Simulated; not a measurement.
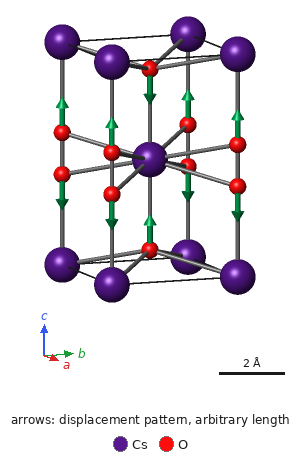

Phonons of a crystal of CsO$_{2}$ at 0.98 times its rest volume, space group I4/mmm (No. 139), at the zone centre. The optical levels lie at 159 (×2), 186, 205 (×2), 1219 cm⁻¹. One mode is drawn. Displacements are drawn as green arrows; their common scale and sign are arbitrary. The picture is a ball-and-stick view of the conventional cell (2 times the calculation's cell), seen slightly off an axis. Lengths and directions refer to the drawn axes.

Theory: DFT LDA, scalar-relativistic, plane waves, PAW. Set-up: plane-wave cutoff 420 eV; k-point mesh 14 × 14 × 14; occupations gaussian; smearing width 0.2 eV; collinear spin.

The frequencies depend somewhat on the k-mesh and the smearing.

Question: To which level does it belong?

Answer: The level at 1219 cm⁻¹. This is the A₁g mode, the highest optical level, Raman-active by symmetry. The Cs atoms stay at rest; all motion is along c; atoms of one kind move against one another, with no net shift of their sublattice; it stretches short O–O bonds (1.31 Å).

A run of the LDA phonon calculation behind this took 3.5 min on one thread of Intel Xeon Platinum 8488C (Sapphire Rapids), with a peak memory of 2.1 GiB. Launch command: `dft run input.yaml --threads 1 --pin off --max-ram 3072MiB --backend cpu --events-out ev --progress --plain --runs-dir out`. The host was shared, and the program was a development build.
